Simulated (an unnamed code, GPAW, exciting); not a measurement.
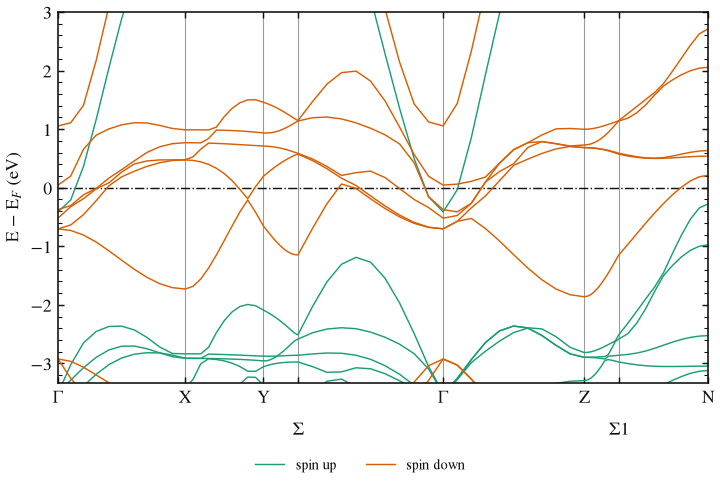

Band structure. Energies are counted from the Fermi level. The path runs straight from each named point to the next.

Which of these calculations gave it?
A. FeO, space group I4/mmm, 2 atoms in the primitive cell, strain xy of 0.02 (a = 3.268 Å, c = 4.167 Å (tetragonal axes)); PBEsol
B. bcc Gd, space group Im-3m, 1 atom in the primitive cell (cubic a = 4.050 Å); PBEsol
C. ZrTiN2, space group P4/mmm, 4 atoms in the cell (a = 3.159 Å, c = 4.460 Å (tetragonal axes)); revPBE
D. fluorite-type PtAl2, space group Fm-3m (No. 225), 3 atoms in the primitive cell, volume scaled by a factor 1.25 (cubic a = 6.366 Å); PBE+SOC

A. A metal: bands cross the Fermi level along this path. At Σ1 the nearest levels lie 1.15 eV below and 0.57 eV above the Fermi level. A body-centred tetragonal lattice: the path Γ–X–Y–Σ–Γ–Z–Σ1–N runs through the special points of its Brillouin zone.

Level of theory: PBEsol, all-electron LAPW, collinear spin, ferromagnetic start, no spin-orbit coupling, 12×12×12 k mesh, Fermi-Dirac smearing of 0.05 eV; code unnamed.

The run ends ferromagnetic, with 4.00 μB a cell. A cell with one magnetic atom can't hold antiferromagnetic order, which such compounds often take. Semilocal functionals often make such compounds metallic where correlation or magnetic order opens a gap, which also shifts bond lengths. The cell is at −20 GPa in this functional. The cell comes from a database of computed structures, and whether it is the stable form of this composition wasn't checked. Bands are joined in order of energy, so crossings between the computed points show as kinks or gaps. In reduced coordinates of the cell that was run, X is (0, 0, 0.5), Y is (−0.308, 0.308, 0.5), Σ is (−0.404, 0.404, 0.404), Z is (0.5, 0.5, −0.5), Σ1 is (0.404, 0.596, −0.404) and N is (0, 0.5, 0).

Run times: PBEsol band structure in the unnamed code, 34 s on 2 threads. The hosts were shared with other jobs. The unnamed code was a development build.
